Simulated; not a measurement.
## ZrBrN: band-structure calculation (part 1 of 2)

The run: band-structure calculation of ZrBrN (R-3m, 6 atoms in the cell). Method and program: DFT, HSE06, plane waves, PAW, no spin polarisation (unnamed code).

The structure derives from a Materials Project entry. The geometry comes from this level: r2scan-rvv10 (a point of a series of strains). It belongs to a series of runs on one base structure; here: uniaxial_z strain +0.9%.

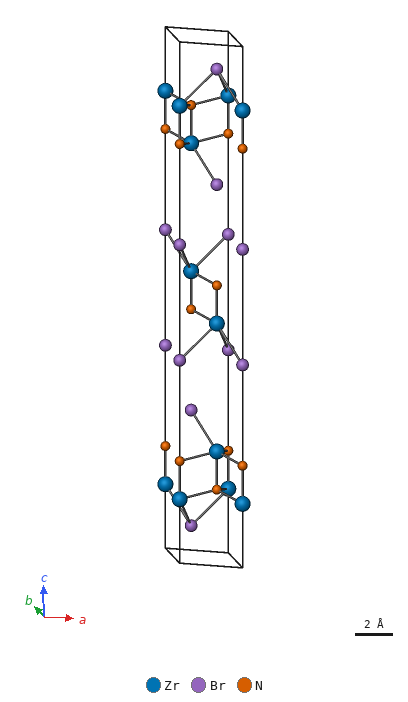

Figure 1. The structure as given in the input (ball-and-stick view of the cell 3 times as large as that of the calculation, set on its symmetry axes, seen slightly off an axis). An atom can appear more than once, as a periodic image.

### The input
```yaml
crystal:
  lattice:
    - [1.8206133231, 1.0511315922, 9.8634536527]
    - [-1.8206133231, 1.0511315922, 9.8634536527]
    - [0.0, -2.1022631843, 9.8634536527]
  atoms:
    - { symbol: Zr, position: [0.8772745462, 0.8772745462, 0.8772745462] }
    - { symbol: Zr, position: [0.1227254538, 0.1227254538, 0.1227254538] }
    - { symbol: Br, position: [0.6108284112, 0.6108284112, 0.6108284112] }
    - { symbol: Br, position: [0.3891715888, 0.3891715888, 0.3891715888] }
    - { symbol: "N", position: [0.8041516567, 0.8041516567, 0.8041516567] }
    - { symbol: "N", position: [0.1958483433, 0.1958483433, 0.1958483433] }
kpoints:
  mp_grid: { grid: [6, 6, 6] }
  band_path:
    path:
      - [0.0, 0.0, 0.0]
      - [0.5, 0.5, 0.5]
      - [0.8256313455, 0.1743686545, 0.5]
      - [0.5, -0.1743686545, 0.1743686545]
      - [0.5, 0.0, 0.0]
      - [0.3371843273, -0.3371843273, 0.0]
      - [0.6628156727, 0.0, 0.3371843273]
      - [0.5, 0.0, 0.5]
      - [-0.059896, 0.268229, -0.393229]
    npoints: 1
hamiltonian:
  xc: hse06
scf:
  occupations: { method: fixed }
  n_extra_bands: 5
output:
  forces: true
  stress: true
  eigenvalues: true
  write_density: true
  write_potential: true
  elf: true
  volumetric_format: npy
```

Run as:
```bash
dft run input.yaml --threads 4 --pin off --max-ram 4608MiB --backend cpu --events-out ev --progress --plain --runs-dir out
```

### What the program printed
```
Warning: output.stress: scf.convergence.dr2_threshold = 1e-7 eV (the SCF's general default) is looser than the 6e-10 eV advised for a printed stress (1e-10 eV for each atom of the cell: 6). What an SCF threshold leaves in a stress goes as its square root, and in the free energy as the threshold itself, and one threshold admits the most on a small cell: of the crystals measured, under no hybrid functional and no lock of the moments, on runs that ended without the residual-converged pass, on stresses that held no estimate of that error, the worst erred by over 100 MPa in a component at 1e-7 eV an atom and by under 5 at 1e-10. Set scf.convergence.dr2_threshold to 6e-10 eV or tighter. The threshold is an SCF's pass mark: one that does not reach it within its budget of iterations ends unconverged, or closes short of it on a stop that the run arms, and scf.convergence.dr2_threshold's page says what that costs each kind of run
Warning: output.stress: scf.exx.energy_threshold = 1e-6 eV is looser than the 6e-8 eV advised for a stress under a hybrid functional (1e-8 eV for each atom of the cell: 6). Every SCF of the exchange loop can meet its threshold on dr2 while the loop round them stops early: no threshold on dr2 bounds what that leaves in the stress. Set scf.exx.energy_threshold to 6e-8 eV or tighter. The threshold is the loop's pass mark: a loop that does not reach it within its budget of cycles ends unconverged, and scf.exx.energy_threshold's page has the law
basis.fft_grid_basis auto: the FFT boxes are laid along the combinations [[1, -1, 0], [0, 1, 0], [0, -1, 1]] of the cell's own vectors, 3.641, 10.085 and 3.641 Å long. The dense box has 25×72×25 points. Along the cell's own vectors, as sized, it would have 72×72×72, 8.29 times as many. Of the 12 symmetry operations that the crystal satisfies within crystal.symmetry.tolerance (time reversal apart; of a slab, those that keep its plane) the dense box along the cell's own vectors carries 12, and the one as laid loses 8 of those. basis.fft_grid_basis: typed keeps the cell's own vectors: state it where this run's energies or levels are differenced outside the engine with another run's, or held beside a run that keeps those vectors. Those combinations have planes normal to reciprocal vector 3, as the cell's own vectors have. Each planar average written beside output.write_density, output.write_potential has a row for each plane of the box: 25. The volumetric files lie along those combinations, not along the cell's own vectors: a cube or XSF file states them, and fields.json those of NumPy files.
scf.n_extra_bands = 5 over 24 filled bands (N_el = 48.0): the run solves 29 bands
Engine: dft, aarch64-unknown-linux-gnu
Pseudopotentials: kind: paw
Pseudopotential: Zr, paw, valence charge 12, recommended cutoff 420 eV (normal), Zr.paw
Pseudopotential: Br, paw, valence charge 7, recommended cutoff 420 eV (normal), Br.paw
Pseudopotential: N, paw, valence charge 5, recommended cutoff 420 eV (normal), N.paw
Functional definition: HSE06
  parameter a = 0.25
  parameter omega = 0.11/bohr
  exchange = pbe_x - a*pbe_x_sr(omega) + a*exact_x_sr(omega)
  correlation = pbe_c
davidson cushion auto → on  (no smearing: the cushion is to keep the highest requested band from converging to the state above it; pin scf.eigensolver.cushion to override)
Crystal: 6 atoms, lattice volume = 113.254 Å³
Basis set: ecut = 420 eV, 2169 PW (Γ), FFT grids on a1−a2, a2, −a2+a3, exchange–correlation on 50×144×50 points (8 copies of the dense FFT grid, shifted against one another)
Bands: 29, of which v1, the nominal top of the filled ones, is band 24 counted from 1 (23 counted from 0)
Symmetry: 12 space group operations
Space group: R-3m (ITA 166), of the structure as read, at distance tolerance 4.8e-5 Å
k-points: 32 of 216
Non-local potential: Zr, projectors of the file, l = 0: 3, l = 1: 2, l = 2: 2, l = 3: 2
Non-local potential: Br, projectors of the file, l = 0: 2, l = 1: 2, l = 2: 2
Non-local potential: N, projectors of the file, l = 0: 2, l = 1: 2, l = 2: 1
PAW form: soft (Blöchl's): semilocal exchange-correlation on the pseudo side does not see the compensation charge
PAW frozen core: Zr, regenerated for the run's functional, and the local potential with it (the file was generated under x = pbe(κ = 0.804, μ = 0.2195149727645171), c = pbe(β = 0.06672455060314922))
PAW frozen core: Br, regenerated for the run's functional, and the local potential with it (the file was generated under x = pbe(κ = 0.804, μ = 0.2195149727645171), c = pbe(β = 0.06672455060314922))
PAW frozen core: N, regenerated for the run's functional, and the local potential with it (the file was generated under x = pbe(κ = 0.804, μ = 0.2195149727645171), c = pbe(β = 0.06672455060314922))
PAW one-centre angular grid: Zr, 590 points (default); XC on 64 Gauss nodes
PAW one-centre angular grid: Br, 110 points (default); XC on 64 Gauss nodes
PAW one-centre angular grid: N, 110 points (default); XC on 64 Gauss nodes
Initial density: superposition of atomic densities (neutral atoms: chi_scale 0, normalization atom), corrected by the library's trained network
Initial wavefunctions: pseudopotential atomic-orbital guess
Functional: x = pbe(κ = 0.804, μ = 0.2195149727645171), c = pbe(β = 0.06672455060314922), warm-up for x = pbe(κ = 0.804, μ = 0.2195149727645171) + 0.25 (exact − pbe) at short range (hse, ω = 0.20786987370883472 Å⁻¹), c = pbe(β = 0.06672455060314922); HSE06 as pw.x's `hse` composes it (authors' and Libxc's form: `xc: wpbeh`)
SCF iter   1: F=—  HF=-14711.903894 eV  |F-HF|=—  |Δ(HF+E_count)|=         —  Δρ=3.02e-3  dr2=6.12e-3  ethr=1.77e-3  ⟨swp⟩=6.9  Hψ=4073  notcnv=0
preconditioner: auto → none  [insulator: Δε(μ)=1.449 eV  Ē_g=8.924 eV  n_scr=30 (ndim 8)  ℏωp=19.7 eV  f_vac=0.042]
SCF iter   2: F=—  HF=-14711.909310 eV  |F-HF|=—  |Δ(HF+E_count)|=   5.42e-3  Δρ=1.60e-3  dr2=2.91e-3  ethr=1.28e-5  ⟨swp⟩=4.8  Hψ=3370  notcnv=0
SCF iter   3: F=—  HF=-14711.909845 eV  |F-HF|=—  |Δ(HF+E_count)|=   5.35e-4  Δρ=9.75e-4  dr2=1.48e-3  ethr=6.05e-6  ⟨swp⟩=4.0  Hψ=2600  notcnv=0
SCF iter   4: F=—  HF=-14711.910145 eV  |F-HF|=—  |Δ(HF+E_count)|=   3.00e-4  Δρ=6.02e-4  dr2=3.56e-4  ethr=3.08e-6  ⟨swp⟩=3.8  Hψ=2409  notcnv=0
iter 5 solved again at ethr=3.03e-8 eV; its pass at ethr=7.41e-7 eV (dr2=1.46e-5 eV) is discarded
SCF iter   5: F=-14711.910246 eV  HF=-14711.910208 eV  |F-HF|=3.73e-5  |Δ(HF+E_count)|=   6.32e-5  Δρ=2.02e-4  dr2=1.47e-5  ethr=3.03e-8  ⟨swp⟩=3.1  Hψ=4563  notcnv=0
SCF 1 stopped early in 5 iterations: F = -14711.910246 eV  dr2 = 1.47e-5
  greatest PAW one-centre occupation: 0.995 electrons in one spin orbital (limit 2), on the Zr atom at site 1 (counted from 0), in its partial waves of l = 0
Initial density: handed on by an earlier stage of this run
Initial wavefunctions: those handed on with the density
Functional: x = pbe(κ = 0.804, μ = 0.2195149727645171) + 0.25 (exact − pbe) at short range (hse, ω = 0.20786987370883472 Å⁻¹), c = pbe(β = 0.06672455060314922); HSE06 as pw.x's `hse` composes it (authors' and Libxc's form: `xc: wpbeh`)
Exchange kernel: α = 0.2500, screened, ω = 0.2079 Å⁻¹, Wigner–Seitz truncation, v(0) = 1046.3858 eV·Å³, q-mesh 6×6×6, nearest image of the exchange supercell L = 21.85 Å, pair-density grid 24×72×24, without the augmentation charges, whose exchange is taken in its separable form by FFT convolution over the k-point mesh (the finest that the files' search goes to), smooth part of the exact exchange by density-matrix convolution
Frozen-core exchange: fock
SCF iter   1: F=—  HF=-14720.606760 eV  |F-HF|=—  |Δ(HF+E_count)|=         —  Δρ=8.95e-3  dr2=1.79e-1  ethr=3.06e-7  ⟨swp⟩=9.0  Hψ=5932  notcnv=0
preconditioner: auto → none  [insulator: Δε(μ)=2.556 eV  Ē_g=10.826 eV  n_scr=30 (ndim 8)  ℏωp=19.7 eV  f_vac=0.045]
SCF iter   2: F=—  HF=-14720.566023 eV  |F-HF|=—  |Δ(HF+E_count)|=   4.07e-2  Δρ=6.06e-3  dr2=7.50e-2  ethr=3.06e-7  ⟨swp⟩=7.0  Hψ=5217  notcnv=0
SCF iter   3: F=—  HF=-14720.551272 eV  |F-HF|=—  |Δ(HF+E_count)|=   1.48e-2  Δρ=2.18e-3  dr2=7.36e-3  ethr=3.06e-7  ⟨swp⟩=6.1  Hψ=4457  notcnv=0
SCF iter   4: F=—  HF=-14720.575713 eV  |F-HF|=—  |Δ(HF+E_count)|=   2.44e-2  Δρ=2.11e-3  dr2=7.97e-3  ethr=3.06e-7  ⟨swp⟩=5.1  Hψ=4042  notcnv=0
SCF iter   5: F=—  HF=-14720.573626 eV  |F-HF|=—  |Δ(HF+E_count)|=   2.09e-3  Δρ=6.35e-4  dr2=1.11e-3  ethr=3.06e-7  ⟨swp⟩=5.0  Hψ=3775  notcnv=0
SCF iter   6: F=—  HF=-14720.573408 eV  |F-HF|=—  |Δ(HF+E_count)|=   2.18e-4  Δρ=2.48e-4  dr2=8.28e-5  ethr=3.06e-7  ⟨swp⟩=4.0  Hψ=2870  notcnv=0
SCF iter   7: F=—  HF=-14720.573982 eV  |F-HF|=—  |Δ(HF+E_count)|=   5.74e-4  Δρ=2.57e-4  dr2=1.21e-4  ethr=6.32e-8  ⟨swp⟩=4.8  Hψ=3398  notcnv=0
SCF iter   8: F=-14720.573949 eV  HF=-14720.573951 eV  |F-HF|=2.61e-6  |Δ(HF+E_count)|=   3.07e-5  Δρ=4.17e-5  dr2=3.67e-6  ethr=6.32e-8  ⟨swp⟩=3.4  Hψ=2670  notcnv=0
SCF 2 stopped early in 8 iterations: F = -14720.573949 eV  dr2 = 3.67e-6
  Residual-converged pass: ⟨swp⟩=4.8  Hψ=3184  notcnv=0  max |occ|·‖R‖ = 6.6e-6 eV (tolerance 6.7e-6 eV)  dr2=3.60e-6  dr2_onsite=1.40e-7  max |Δocc| = 0.0e0
  greatest PAW one-centre occupation: 0.993 electrons in one spin orbital (limit 2), on the Zr atom at site 1 (counted from 0), in its partial waves of l = 0
hybrid outer 1: dexx = +2.857e-2 eV, tail = 4.20e-5 eV
Exchange kernel: α = 0.2500, screened, ω = 0.2079 Å⁻¹, Wigner–Seitz truncation, v(0) = 1046.3858 eV·Å³, q-mesh 6×6×6, nearest image of the exchange supercell L = 21.85 Å, pair-density grid 24×72×24, without the augmentation charges, whose exchange is taken in its separable form by FFT convolution over the k-point mesh (the finest that the files' search goes to), smooth part of the exact exchange by density-matrix convolution
Frozen-core exchange: fock
SCF iter   1: F=—  HF=-14720.574288 eV  |F-HF|=—  |Δ(HF+E_count)|=         —  Δρ=5.60e-5  dr2=4.36e-6  ethr=4.37e-7  ⟨swp⟩=4.1  Hψ=2562  notcnv=0
preconditioner: auto → none  [insulator: Δε(μ)=2.381 eV  Ē_g=10.625 eV  n_scr=30 (ndim 8)  ℏωp=19.7 eV  f_vac=0.047]
SCF iter   2: F=—  HF=-14720.574287 eV  |F-HF|=—  |Δ(HF+E_count)|=   8.67e-7  Δρ=1.56e-5  dr2=1.46e-7  ethr=8.18e-9  ⟨swp⟩=3.6  Hψ=2624  notcnv=0
SCF iter   3: F=—  HF=-14720.574287 eV  |F-HF|=—  |Δ(HF+E_count)|=   5.39e-7  Δρ=4.92e-6  dr2=4.40e-8  ethr=1.65e-10  ⟨swp⟩=6.2  Hψ=3295  notcnv=0  defer=20
SCF iter   4: F=—  HF=-14720.574287 eV  |F-HF|=—  |Δ(HF+E_count)|=   1.23e-8  Δρ=6.65e-7  dr2=1.37e-9  ethr=8.48e-11  ⟨swp⟩=3.3  Hψ=2429  notcnv=0
SCF iter   5: F=-14720.574287 eV  HF=-14720.574287 eV  |F-HF|=9.48e-10  |Δ(HF+E_count)|=   1.26e-8  Δρ=6.89e-7  dr2=1.23e-9  ethr=1.13e-12 (applied; sched 1.00e-12)  ⟨swp⟩=8.2  Hψ=3807  notcnv=0
SCF 3 converged in 5 iterations: F = -14720.574287 eV  dr2 = 1.23e-9
  Residual-converged pass: ⟨swp⟩=2.5  Hψ=1906  notcnv=0  max |occ|·‖R‖ = 7.7e-7 eV (tolerance 7.7e-7 eV)  dr2=1.23e-9  dr2_onsite=1.63e-11  max |Δocc| = 0.0e0
```

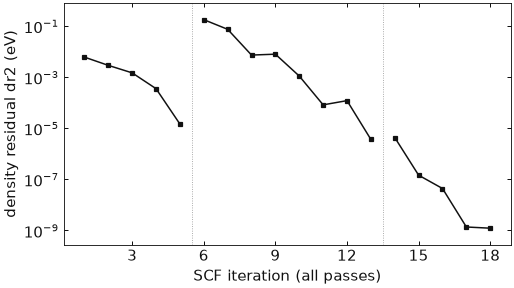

Figure 2. Convergence of the self-consistent field: density residual dr2 against the SCF iteration. The run starts with a semilocal functional; after that each stretch between dotted lines is one SCF of the hybrid functional between two exact rebuilds of the exchange operator by the outer loop. Early passes are stopped at a loose threshold. The passes take 5, 8 and 5 iterations.

```
hybrid outer 2: dexx = +9.056e-7 eV, tail = 1.24e-8 eV, Δε = 2.11e-3 eV (about 3.64e-5 eV left of the loop's levels), ΔF = 7.13e-3 eV/Å (tail 5.44e-4)
NSCF: frozen V_eff on 9 k-points
hybrid SCF converged: 2 outer / 13 inner (+5 warm-up), last move |dexx| = 9.06e-7 eV, tail = 1.24e-8 eV
Stability not checked: this state was not tested for a lower state beside it, because the functional holds exact exchange (a hybrid, or Hartree-Fock), whose exchange loop this test does not read (fock_operator; see scf.lower_state_search)
Free energy (F): -14720.574288 eV
Frozen-core exchange: fock
Harris-Foulkes:  -14720.574288 eV  (|F-HF|=9.48e-10)
Internal energy: -14720.574288 eV  (E = F + TS)
E sigma→0 (E₀):  -14720.574288 eV
Fermi energy:    7.746424 eV
--- Per-component energies (eV) ---
  E_band       = -366.005133
  E_kinetic    = 1197.223285
  E_local      = -4225.654054  (includes V_loc(G=0)·N_el)
  E_nonlocal   = 381.518420
  E_hartree    = 1661.586259
  E_xc         = -775.872370
  E_vxc        = -596.184944  (∫ρ·V_xc dr)
  E_exx        = -116.893526  (= α·E_x^exact, valence–valence)
  E_paw        = -10744.549187  (= ΣΔE_a)
  E_vpaw       = -212.295187  (= ΣTr[D̂ρ^β])
  E_aug_tail   = 0.000244  (compensation charges beyond the density's cutoff)
  E_ewald      = -2096.374431
  E_core_change = -1.558927  (= ΣΔE_core)
  E_smearing   = -0.000000  (= −TS)
  E_closure    = 0.000000  (closes the sum)
  Σ components = -14720.574288   (vs F -14720.574288, Δ=0.00e0)
--- Forces (eV/Å), atoms counted from 1 ---
  atom   1  Zr    -0.00000000    -0.00000000    -0.22045056
  atom   2  Zr     0.00000000     0.00000000     0.22045056
  atom   3  Br    -0.00000000    -0.00000000    -0.12422597
  atom   4  Br     0.00000000     0.00000000     0.12422597
  atom   5  N     -0.00000000     0.00000000     0.03210913
  atom   6  N      0.00000000    -0.00000000    -0.03210913
  max |Σ_I F_I| component: 2.78e-17 eV/Å
--- Stress (GPa, compression-positive) ---
       -0.582689       0.000000      -0.000000
        0.000000      -0.582689      -0.000000
       -0.000000      -0.000000      -0.616754
  P = ⅓ Tr σ = -0.5940 GPa (-5.940 kbar)
--- Band table (eV; the first three rows and the last of 32) ---
  k-point 0: bands = ["-43.9593", "-43.8993", "-20.9696", "-20.5348", "-20.5348", "-20.4487", "-20.4369", "-20.4369", "-8.5522", "-8.1605", "-7.0180", "-6.6550", "3.0798", "3.1865", "3.1865", "3.8553", "3.8553", "4.3782", "4.6693", "6.8366", "6.8366", "6.8631", "6.8631", "7.7464", "11.3491", "11.3491", "11.8295", "12.4925", "12.4925"]
```

The HSE06 single point behind this (6 atoms in its input) took 4.7 min of wall time on 4 threads of Arm Neoverse V2, with a peak memory of 3.6 GiB. The host was shared with other jobs. The unnamed code was a development build.
